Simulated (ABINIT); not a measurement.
# ZnSe: geometry relaxation (part 2 of 2)

The same run, continued: ZnSe (F-43m, 2 atoms in the cell); Kohn-Sham DFT of a periodic cell, PBEsol, PseudoDojo NC SR PBEsol v0.4.1 standard, no spin polarisation (ABINIT 10.8.3); cutoff 1061.24 eV, 6×6×6 k-mesh, fermi-dirac of 0.05 eV. The structure derives from an entry of the Crystallography Open Database.

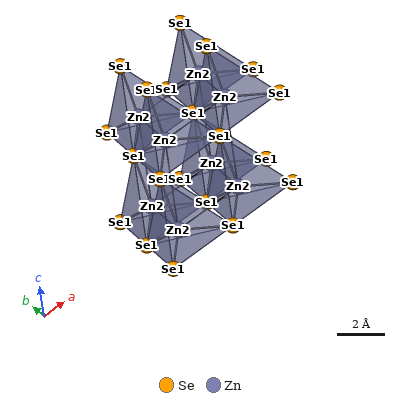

*The geometry at step 2 of the log (polyhedral view of the cell of the calculation, seen slightly off an axis; polyhedra are completed across the faces of the cell; atoms are numbered from 1 in the order of the input).*

## What the program printed, continued
```
--- !BeginCycle
iteration_state: {dtset: 1, itime: 3, icycle: 1, }
solver: {iscf: 7, nstep: 80, nline: 4, wfoptalg: 0, }
tolerances: {tolvrs: 1.00E-12, }
...

     iter   Etot(hartree)      deltaE(h)  residm     vres2
 ETOT  1  -330.04484564937    -3.300E+02 5.950E-04 3.021E+02
 ETOT  2  -330.05697397447    -1.213E-02 8.117E-05 7.833E+01
 ETOT  3  -330.07299528385    -1.602E-02 1.009E-03 1.609E+01
 ETOT  4  -330.07497856644    -1.983E-03 5.116E-05 4.818E-01
 ETOT  5  -330.07499850969    -1.994E-05 2.050E-05 3.858E-02
 ETOT  6  -330.07500539119    -6.882E-06 1.287E-06 1.972E-04
 ETOT  7  -330.07500543347    -4.228E-08 1.002E-06 1.777E-05
 ETOT  8  -330.07500543519    -1.720E-09 7.433E-08 6.392E-07
 ETOT  9  -330.07500543519    -4.945E-12 8.565E-08 3.370E-08
 ETOT 10  -330.07500543524    -4.536E-11 6.235E-09 3.129E-10
 ETOT 11  -330.07500543522     1.432E-11 7.192E-09 5.854E-12
 ETOT 12  -330.07500543521     1.279E-11 5.250E-10 2.803E-13

 At SCF step   12       vres2   =  2.80E-13 < tolvrs=  1.00E-12 =>converged.

 Cartesian components of stress tensor (hartree/bohr^3)
  sigma(1 1)= -1.23970448E-06  sigma(3 2)=  0.00000000E+00
  sigma(2 2)= -1.23970448E-06  sigma(3 1)=  0.00000000E+00
  sigma(3 3)= -1.23970448E-06  sigma(2 1)=  0.00000000E+00

--- !ResultsGS
iteration_state: {dtset: 1, itime: 3, icycle: 1, }
comment   : Summary of ground state results
lattice_vectors:
- [  0.0000000,   5.3218175,   5.3218175, ]
- [  5.3218175,   0.0000000,   5.3218175, ]
- [  5.3218175,   5.3218175,   0.0000000, ]
lattice_lengths: [   7.52619,    7.52619,    7.52619, ]
lattice_angles: [ 60.000,  60.000,  60.000, ] # degrees, (23, 13, 12)
lattice_volume:   3.0144628E+02
convergence: {deltae:  1.279E-11, res2:  2.803E-13, residm:  5.250E-10, diffor: null, }
etotal    :  -3.30075005E+02
entropy   :   0.00000000E+00
fermie    :   1.52944912E-01
cartesian_stress_tensor: # hartree/bohr^3
- [ -1.23970448E-06,   0.00000000E+00,   0.00000000E+00, ]
- [  0.00000000E+00,  -1.23970448E-06,   0.00000000E+00, ]
- [  0.00000000E+00,   0.00000000E+00,  -1.23970448E-06, ]
pressure_GPa:   3.6473E-02
xred      :
- [  7.5000E-01,   7.5000E-01,   7.5000E-01, Se]
- [  3.2869E-27,   3.2869E-27,  -3.2869E-27, Zn]
cartesian_forces: # hartree/bohr
- [  6.32454331E-30,   6.32454331E-30,  -1.89736299E-29, ]
- [ -6.32454331E-30,  -6.32454331E-30,   1.89736299E-29, ]
force_length_stats: {min:   2.09761371E-29, max:   2.09761371E-29, mean:   2.09761371E-29, }
...

 Integrated electronic density in atomic spheres:
 ------------------------------------------------
 Atom  Sphere_radius  Integrated_density
    1        2.00000         13.25727229
    2        2.00000         18.11548291

---OUTPUT-----------------------------------------------------------------------

 Cartesian coordinates (xcart) [bohr]
  7.98272625020520E+00  7.98272625020520E+00  7.98272625020520E+00
 -3.61935792758824E-42 -6.48921718252547E-42  3.49843042545900E-26
 Reduced coordinates (xred)
  7.50000000000000E-01  7.50000000000000E-01  7.50000000000000E-01
  3.28687560722354E-27  3.28687560722354E-27 -3.28687560722354E-27
 Cartesian forces (fcart) [Ha/bohr]; max,rms= 1.89736E-29 1.21106E-29 (free atoms)
  6.32454331411489E-30  6.32454331411489E-30 -1.89736299423447E-29
 -6.32454331411489E-30 -6.32454331411489E-30  1.89736299423447E-29
 Gradient of E wrt nuclear positions in reduced coordinates (gred)
  6.73161305788596E-29  6.73161305788597E-29 -6.73161305788597E-29
 -6.73161305788596E-29 -6.73161305788597E-29  6.73161305788597E-29
 Scale of Primitive Cell (acell) [bohr]
  7.52618648516794E+00  7.52618648516794E+00  7.52618648516794E+00
 Real space primitive translations (rprimd) [bohr]
  0.00000000000000E+00  5.32181750013680E+00  5.32181750013680E+00
  5.32181750013680E+00  0.00000000000000E+00  5.32181750013680E+00
  5.32181750013680E+00  5.32181750013680E+00  0.00000000000000E+00
 Unitary Cell Volume (ucvol) [Bohr^3]=  3.01446279148789E+02
 Angles (23,13,12)= [degrees]
  6.00000000000000E+01  6.00000000000000E+01  6.00000000000000E+01
 Lengths [Bohr]
  7.52618648516794E+00  7.52618648516794E+00  7.52618648516794E+00
 Stress tensor in cartesian coordinates (strten) [Ha/bohr^3]
 -1.23970447740013E-06  0.00000000000000E+00  0.00000000000000E+00
  0.00000000000000E+00 -1.23970447740013E-06  0.00000000000000E+00
  0.00000000000000E+00  0.00000000000000E+00 -1.23970447738972E-06
 Total energy (etotal) [Ha]= -3.30075005435210E+02

 Difference of energy with previous step (new-old):
           Absolute (Ha)=-7.37646E-05
           Relative     =-2.23478E-07

--- Iteration: ( 4/50) Internal Cycle: (1/1)
--------------------------------------------------------------------------------

---SELF-CONSISTENT-FIELD CONVERGENCE--------------------------------------------

--- !BeginCycle
iteration_state: {dtset: 1, itime: 4, icycle: 1, }
solver: {iscf: 7, nstep: 80, nline: 4, wfoptalg: 0, }
tolerances: {tolvrs: 1.00E-12, }
...

     iter   Etot(hartree)      deltaE(h)  residm     vres2
 ETOT  1  -330.07495444397    -3.301E+02 9.834E-08 4.801E-01
 ETOT  2  -330.07497401877    -1.957E-05 1.489E-07 1.438E-01
 ETOT  3  -330.07500328164    -2.926E-05 1.334E-06 1.806E-02
 ETOT  4  -330.07500550830    -2.227E-06 6.854E-08 6.040E-04
 ETOT  5  -330.07500553562    -2.733E-08 2.246E-08 2.918E-05
 ETOT  6  -330.07500554085    -5.227E-09 1.537E-09 1.624E-07
 ETOT  7  -330.07500554089    -4.582E-11 1.145E-09 1.111E-08
 ETOT  8  -330.07500554087     2.649E-11 9.848E-11 4.518E-10
 ETOT  9  -330.07500554087     2.217E-12 1.043E-10 3.497E-11
 ETOT 10  -330.07500554088    -1.239E-11 8.627E-12 3.954E-13

 At SCF step   10       vres2   =  3.95E-13 < tolvrs=  1.00E-12 =>converged.

 Cartesian components of stress tensor (hartree/bohr^3)
  sigma(1 1)=  6.78948481E-08  sigma(3 2)=  0.00000000E+00
  sigma(2 2)=  6.78948481E-08  sigma(3 1)=  0.00000000E+00
  sigma(3 3)=  6.78948481E-08  sigma(2 1)=  0.00000000E+00

--- !ResultsGS
iteration_state: {dtset: 1, itime: 4, icycle: 1, }
comment   : Summary of ground state results
lattice_vectors:
- [  0.0000000,   5.3228325,   5.3228325, ]
- [  5.3228325,   0.0000000,   5.3228325, ]
- [  5.3228325,   5.3228325,   0.0000000, ]
lattice_lengths: [   7.52762,    7.52762,    7.52762, ]
lattice_angles: [ 60.000,  60.000,  60.000, ] # degrees, (23, 13, 12)
lattice_volume:   3.0161878E+02
convergence: {deltae: -1.239E-11, res2:  3.954E-13, residm:  8.627E-12, diffor: null, }
etotal    :  -3.30075006E+02
entropy   :   0.00000000E+00
fermie    :   1.52680847E-01
cartesian_stress_tensor: # hartree/bohr^3
- [  6.78948481E-08,   0.00000000E+00,   0.00000000E+00, ]
- [  0.00000000E+00,   6.78948481E-08,   0.00000000E+00, ]
- [  0.00000000E+00,   0.00000000E+00,   6.78948481E-08, ]
pressure_GPa:  -1.9975E-03
xred      :
- [  7.5000E-01,   7.5000E-01,   7.5000E-01, Se]
- [  3.2061E-27,   3.2061E-27,  -3.2061E-27, Zn]
cartesian_forces: # hartree/bohr
- [  1.26466747E-29,   1.26466747E-29,  -3.79400241E-29, ]
- [ -1.26466747E-29,  -1.26466747E-29,   3.79400241E-29, ]
force_length_stats: {min:   4.19442749E-29, max:   4.19442749E-29, mean:   4.19442749E-29, }
...

 Integrated electronic density in atomic spheres:
 ------------------------------------------------
 Atom  Sphere_radius  Integrated_density
    1        2.00000         13.25837295
    2        2.00000         18.11600400

---OUTPUT-----------------------------------------------------------------------

 Cartesian coordinates (xcart) [bohr]
  7.98424868117392E+00  7.98424868117392E+00  7.98424868117392E+00
 -2.99382117047503E-42  1.42253343591483E-41  3.41315764641732E-26
 Reduced coordinates (xred)
  7.50000000000000E-01  7.50000000000000E-01  7.50000000000000E-01
  3.20614792578907E-27  3.20614792578907E-27 -3.20614792578907E-27
 Cartesian forces (fcart) [Ha/bohr]; max,rms= 3.79400E-29 2.42165E-29 (free atoms)
  1.26466747092155E-29  1.26466747092155E-29 -3.79400241276465E-29
 -1.26466747092155E-29 -1.26466747092155E-29  3.79400241276465E-29
 Gradient of E wrt nuclear positions in reduced coordinates (gred)
  1.34632261157719E-28  1.34632261157719E-28 -1.34632261157719E-28
 -1.34632261157719E-28 -1.34632261157719E-28  1.34632261157719E-28
 Scale of Primitive Cell (acell) [bohr]
  7.52762184685044E+00  7.52762184685044E+00  7.52762184685044E+00
 Real space primitive translations (rprimd) [bohr]
  0.00000000000000E+00  5.32283245411595E+00  5.32283245411595E+00
  5.32283245411594E+00  0.00000000000000E+00  5.32283245411594E+00
  5.32283245411595E+00  5.32283245411595E+00  0.00000000000000E+00
 Unitary Cell Volume (ucvol) [Bohr^3]=  3.01618783629334E+02
 Angles (23,13,12)= [degrees]
  6.00000000000000E+01  6.00000000000000E+01  6.00000000000000E+01
 Lengths [Bohr]
  7.52762184685044E+00  7.52762184685043E+00  7.52762184685044E+00
 Stress tensor in cartesian coordinates (strten) [Ha/bohr^3]
  6.78948480943575E-08  0.00000000000000E+00  0.00000000000000E+00
  0.00000000000000E+00  6.78948480700714E-08  0.00000000000000E+00
  0.00000000000000E+00  0.00000000000000E+00  6.78948480735408E-08
 Total energy (etotal) [Ha]= -3.30075005540879E+02

 Difference of energy with previous step (new-old):
           Absolute (Ha)=-1.05668E-07
           Relative     =-3.20135E-10

 At Broyd/MD step   4, gradients are converged :
  max grad (force/stress) = 6.7895E-06 < tolmxf= 2.0000E-05 ha/bohr (free atoms)

================================================================================

 ----iterations are completed or convergence reached----

 Mean square residual over all n,k,spin=   39.561E-15; max=  86.273E-13
 reduced coordinates (array xred) for    2 atoms
       0.750000000000      0.750000000000      0.750000000000
       0.000000000000      0.000000000000     -0.000000000000
 rms dE/dt=  1.9040E-28; max dE/dt=  2.6926E-28; dE/dt below (all hartree)
    1       0.000000000000      0.000000000000     -0.000000000000
    2       0.000000000000      0.000000000000      0.000000000000

 cartesian coordinates (angstrom) at end:
    1      4.22508244539322     4.22508244539323     4.22508244539323
    2     -0.00000000000000     0.00000000000000     0.00000000000000

 cartesian forces (hartree/bohr) at end:
    1      0.00000000000000     0.00000000000000    -0.00000000000000
    2     -0.00000000000000    -0.00000000000000     0.00000000000000
 frms,max,avg= 2.4216538E-29 3.7940024E-29   0.000E+00  0.000E+00  0.000E+00 h/b

 cartesian forces (eV/Angstrom) at end:
    1      0.00000000000000     0.00000000000000    -0.00000000000000
    2     -0.00000000000000    -0.00000000000000     0.00000000000000
 frms,max,avg= 1.2452645E-27 1.9509545E-27   0.000E+00  0.000E+00  0.000E+00 e/A
 length scales=  7.527621846850  7.527621846850  7.527621846850 bohr
              =  3.983445930946  3.983445930946  3.983445930946 angstroms
 Fermi (or HOMO) energy (hartree) =   0.15268   Average Vxc (hartree)=  -0.37453
 Eigenvalues (hartree) for nkpt=  16  k points:
 kpt#   1, nband= 22, wtk=  0.00463, kpt=  0.0000  0.0000  0.0000 (reduced coord)
  -4.46358   -2.78479   -2.78479   -2.78479   -1.59789   -1.59789   -1.59789   -1.59769
  -1.59769   -0.36374   -0.11433   -0.11433   -0.11433   -0.10009   -0.10009    0.12888
   0.12888    0.12888    0.17442    0.33993    0.33993    0.33993
      occupation numbers for kpt#   1
   2.00000    2.00000    2.00000    2.00000    2.00000    2.00000    2.00000    2.00000
   2.00000    2.00000    2.00000    2.00000    2.00000    2.00000    2.00000    2.00000
   2.00000    2.00000    0.00001    0.00000    0.00000    0.00000
 prteigrs : prtvol=0 or 1, do not print more k-points.

--- !EnergyTerms
iteration_state     : {dtset: 1, itime: 4, icycle: 1, }
comment             : Components of total free energy in Hartree
kinetic             :  1.70676390931452E+02
hartree             :  1.24126431875066E+02
xc                  : -4.62350148436552E+01
Ewald energy        : -1.65368183753088E+02
psp_core            :  6.65434001065980E+00
local_psp           : -3.19410302115624E+02
non_local_psp       : -1.00518667642346E+02
internal            : -3.30075005537536E+02
'-kT*entropy'       : -3.34293941354757E-09
total_energy        : -3.30075005540879E+02
total_energy_eV     : -8.98179846591717E+03
band_energy         : -4.31217033899834E+01
...

 Cartesian components of stress tensor (hartree/bohr^3)
  sigma(1 1)=  6.78948481E-08  sigma(3 2)=  0.00000000E+00
  sigma(2 2)=  6.78948481E-08  sigma(3 1)=  0.00000000E+00
  sigma(3 3)=  6.78948481E-08  sigma(2 1)=  0.00000000E+00

-Cartesian components of stress tensor (GPa)         [Pressure= -1.9975E-03 GPa]
- sigma(1 1)=  1.99753540E-03  sigma(3 2)=  0.00000000E+00
- sigma(2 2)=  1.99753539E-03  sigma(3 1)=  0.00000000E+00
- sigma(3 3)=  1.99753539E-03  sigma(2 1)=  0.00000000E+00

== END DATASET(S) ==============================================================
================================================================================

 -outvars: echo values of variables after computation  --------
            acell      7.5276218469E+00  7.5276218469E+00  7.5276218469E+00 Bohr
           etotal     -3.3007500554E+02
            fcart      1.2646674709E-29  1.2646674709E-29 -3.7940024128E-29
                      -1.2646674709E-29 -1.2646674709E-29  3.7940024128E-29
            rprim      0.0000000000E+00  7.0710678119E-01  7.0710678119E-01
                       7.0710678119E-01  0.0000000000E+00  7.0710678119E-01
                       7.0710678119E-01  7.0710678119E-01  0.0000000000E+00
           strten      6.7894848094E-08  6.7894848070E-08  6.7894848074E-08
                       0.0000000000E+00  0.0000000000E+00  0.0000000000E+00
           xangst      4.2250824454E+00  4.2250824454E+00  4.2250824454E+00
                      -1.5842619359E-42  7.5277227552E-42  1.8061652425E-26
             xred      7.5000000000E-01  7.5000000000E-01  7.5000000000E-01
                       3.2061479258E-27  3.2061479258E-27 -3.2061479258E-27
 Calculation completed.
```

## Trajectory as extended XYZ (Å, eV, eV/Å), 4 frames, from step=0 to step=3
```
2
Lattice="0.0000 2.8338 2.8338 2.8338 0.0000 2.8338 2.8338 2.8338 0.0000" Properties=species:S:1:pos:R:3:forces:R:3 step=0 energy=-8981.79545
Se    4.2507    4.2507    4.2507    0.0000   0.0000   0.0000
Zn    0.0000    0.0000    0.0000    0.0000   0.0000   0.0000
2
Lattice="0.0000 2.8305 2.8305 2.8305 0.0000 2.8305 2.8305 2.8305 0.0000" Properties=species:S:1:pos:R:3:forces:R:3 step=1 energy=-8981.79646
Se    4.2458    4.2458    4.2458    0.0000   0.0000   0.0000
Zn    0.0000    0.0000    0.0000    0.0000   0.0000   0.0000
2
Lattice="0.0000 2.8162 2.8162 2.8162 0.0000 2.8162 2.8162 2.8162 0.0000" Properties=species:S:1:pos:R:3:forces:R:3 step=2 energy=-8981.79846
Se    4.2243    4.2243    4.2243    0.0000   0.0000   0.0000
Zn    0.0000    0.0000    0.0000    0.0000   0.0000   0.0000
2
Lattice="0.0000 2.8167 2.8167 2.8167 0.0000 2.8167 2.8167 2.8167 0.0000" Properties=species:S:1:pos:R:3:forces:R:3 step=3 energy=-8981.79847
Se    4.2251    4.2251    4.2251    0.0000   0.0000   0.0000
Zn    0.0000    0.0000    0.0000    0.0000   0.0000   0.0000
```

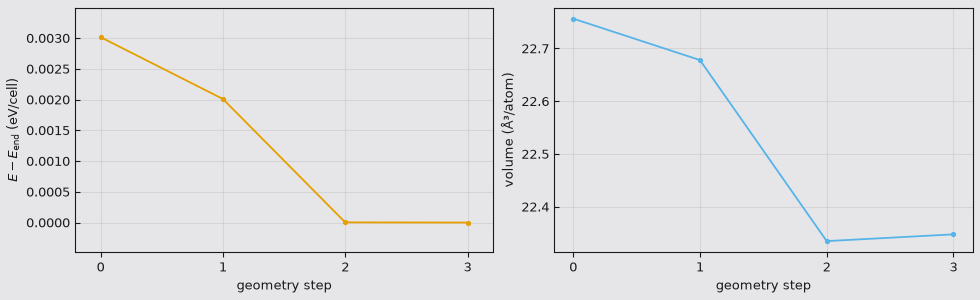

*Progress of the relaxation, step by step (steps are counted from 0).*

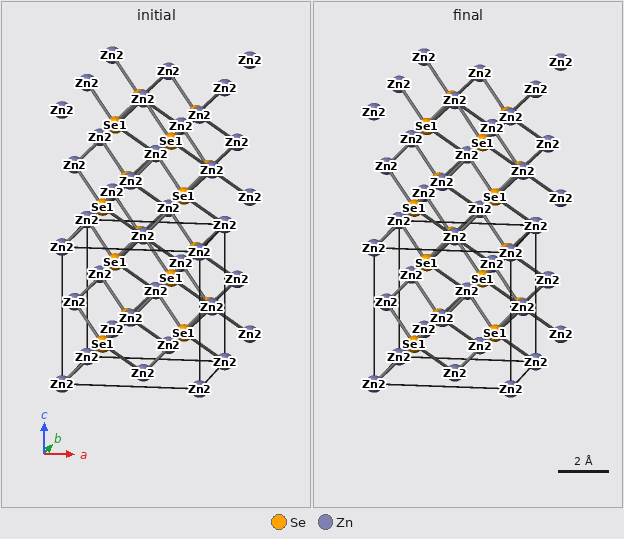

*Before (left) and after (right) the relaxation, at one scale (ball-and-stick view of the cell 4 times as large as that of the calculation, set on its symmetry axes, repeated 1 × 2 × 2, seen slightly off an axis).*

No atom moves by more than 0.005 Å relative to the cell. Cell: a = b = c 5.668 → 5.633 Å (−0.6 %). Volume −1.8 %. Distances before and after: Se1–Zn2 2.454 → 2.439 Å. The space group stays F-43m (No. 216). The energy falls by 3.0 meV per cell of the calculation in 3 geometry steps. All forces vanish by symmetry, so only the cell relaxes. (Atoms are counted from 1 in the order of the input.)

This output came from the following input.

## The input
```
# Pseudopotentials
pp_dirpath "./"
pseudos "Se.upf, Zn.upf"

# Structure
acell 3*1.0 Angstrom
rprim
     0.0000000000     2.8338000000     2.8338000000
     2.8338000000     0.0000000000     2.8338000000
     2.8338000000     2.8338000000     0.0000000000
ntypat 2
znucl 34 30
natom 2
typat 1 2
chkprim 0
chksymtnons 0
tolsym 1.0e-6
xred
            3/4            3/4            3/4
            0.0            0.0            0.0

# Plane-wave basis
ecut 1061.244064 eV
ecutsm 0.5

# k points
kptopt 1
ngkpt 6 6 6
nshiftk 1
shiftk 0.0 0.0 0.0

# Exchange and correlation
ixc -116133

# Bands and occupations
nband 22
occopt 3
tsmear 0.00183747

# SCF cycle
nstep 80
tolvrs 1.0e-12

# Output
iomode 3
prteig 0
prtebands 0
prtwf 0
prtden 0

# Relaxation
ionmov 22
optcell 2
ntime 50
tolmxf 2.0e-5
dilatmx 1.08
```

Run as:
```bash
abinit run.abi > log 2>&1
```

## Summary

| quantity | value |
| --- | --- |
| outcome | converged |
| space group (tolerance 0.01 Å) | F-43m (216) |
| electrons treated | 36 |
| free energy | −8981.7985 eV |
| Fermi energy | 4.155 eV |
| gap on the k-point mesh | 1.24 eV |
| pressure | 0.00 GPa |
| final volume | 44.70 Å³ |
| largest force (length of the vector) at the end | under 0.001 eV/Å |
| final cell | a = 3.983 Å, b = 3.983 Å, c = 3.983 Å, α = 60.00°, β = 60.00°, γ = 60.00° |
| hardware | 1 thread of Arm Neoverse V2, 24 GiB of memory available, shared host |
